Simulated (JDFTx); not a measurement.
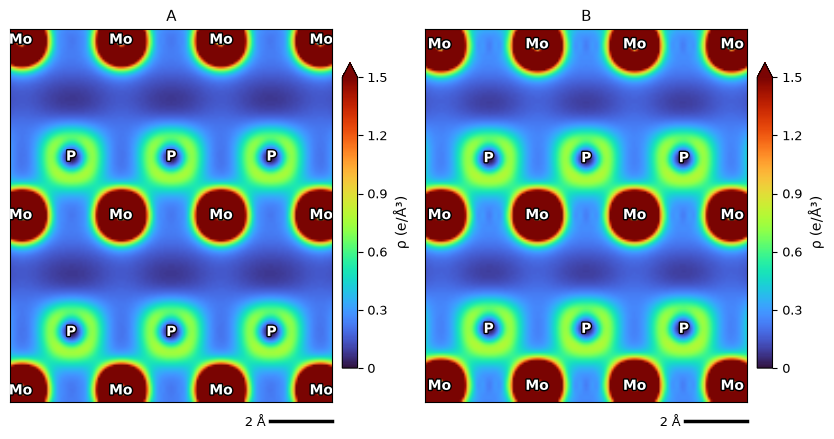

MoP. The valence pseudo-density of two cells that differ in size, on the (110) plane of each (indices in the axes of the calculation cell), at one length scale and on one colour scale; one has 13.8 and the other 14.9 Å³ an atom.

The calculation used Kohn-Sham DFT of a periodic cell, PBE, PseudoDojo-SR-PBE-0.5-standard in JDFTx.

In a pseudopotential calculation such maps are meaningful between the atoms, not at the nuclei.

**Which is the denser cell? Describe the effect of the change.**

Panel B is the smaller cell, by 8 % in volume. From the larger cell to the smaller, the shortest Mo–P contact goes from 2.48 to 2.42 Å, and the density at its midpoint from 0.51 to 0.57 e/Å³; the pressure goes from −6 to 13 GPa.

Of two timed runs behind this (PBE equation of state; inputs of 2 atoms), the shorter took 87 s of wall time and the longer 91 s, on one thread of Arm Neoverse V1. The hosts were shared with other jobs, which can slow a run.
